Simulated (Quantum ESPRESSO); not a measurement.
System: CuO, space group Cc, 4 atoms in the primitive cell.

```cif
data_structure
_symmetry_space_group_name_H-M 'P 1'
_symmetry_Int_Tables_number 1
_cell_length_a 2.9040
_cell_length_b 2.9040
_cell_length_c 5.1321
_cell_angle_alpha 97.781
_cell_angle_beta 97.781
_cell_angle_gamma 72.316
_cell_volume 40.65
loop_
_atom_site_label
_atom_site_type_symbol
_atom_site_fract_x
_atom_site_fract_y
_atom_site_fract_z
_atom_site_occupancy
Cu1 Cu 0.49680 0.00320 0.50000 1
Cu2 Cu 0.00320 0.49680 0.00000 1
O1 O 0.40560 0.57140 0.75370 1
O2 O 0.57140 0.40560 0.25370 1
```

Method: r2SCAN, SG15 PBE 1.2, no spin polarisation, no spin-orbit coupling, 6×6×3 k mesh, 1197 eV cutoff, Fermi-Dirac smearing of 0.05 eV (Quantum ESPRESSO 7.5).

What will the band structure look like? The path is Γ–Y–F|L–I|I1–Z–F1|Y–X1|X–Γ–N|M–Γ.

A metal: 2 bands cross the Fermi level along this path. Bands cross the Fermi level on Γ–Y, I1–Z, Z–F1, X–Γ, Γ–N and M–Γ, and not on Y–F, L–I and Y–X1. At Γ the nearest levels lie 1.76 eV below and 0.20 eV above the Fermi level.

The k mesh is coarse (spacing up to 0.41 Å⁻¹), so the values aren't converged. The potentials were made for another functional. The run has no spin polarisation, though such a crystal can be magnetic. Semilocal functionals often make such compounds metallic where correlation or magnetic order opens a gap, which also shifts bond lengths. Bands are joined in order of energy, so crossings between the computed points show as kinks or gaps. In reduced coordinates of the cell that was run, Y is (−0.5, −0.5, 0), F is (−0.525, −0.525, 0.326), L is (−0.5, −0.5, 0.5), I is (−0.634, −0.366, 0.5), I1 is (−0.366, 0.366, 0.5), Z is (0, 0, 0.5), F1 is (−0.475, −0.475, 0.674), X1 is (−0.613, −0.387, 0), X is (−0.387, 0.387, 0), N is (−0.5, 0, 0) and M is (−0.5, 0, 0.5).

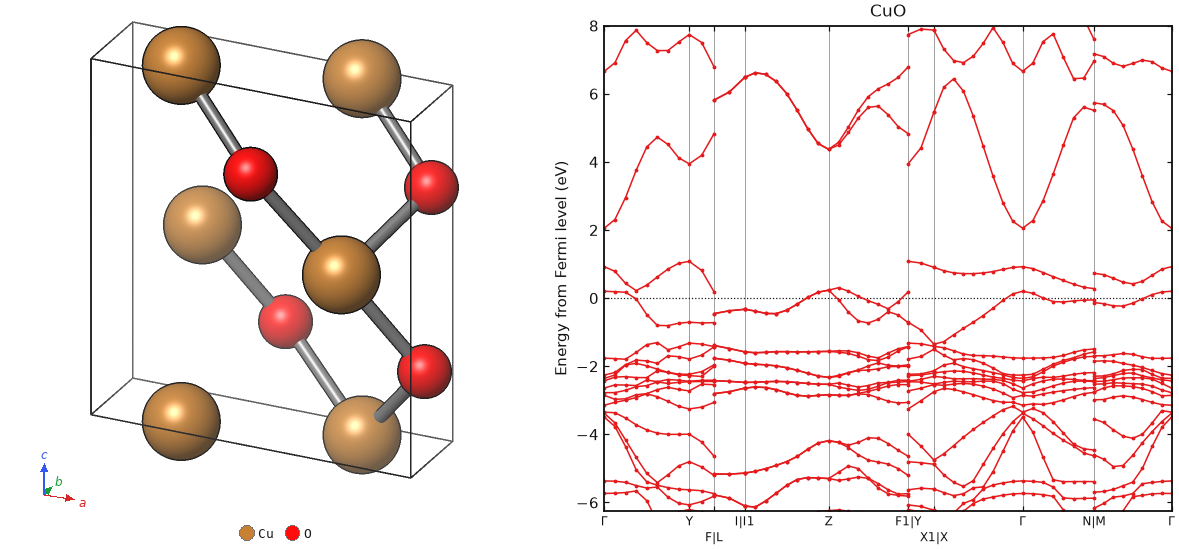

Band structure, beside the structure. Energies are counted from the Fermi level.

Run time: the r2SCAN band structure behind this (4 atoms in its input) needed 4 min of wall time on 4 MPI ranks of Arm Neoverse V1. The host was shared with other jobs, which can slow a run.
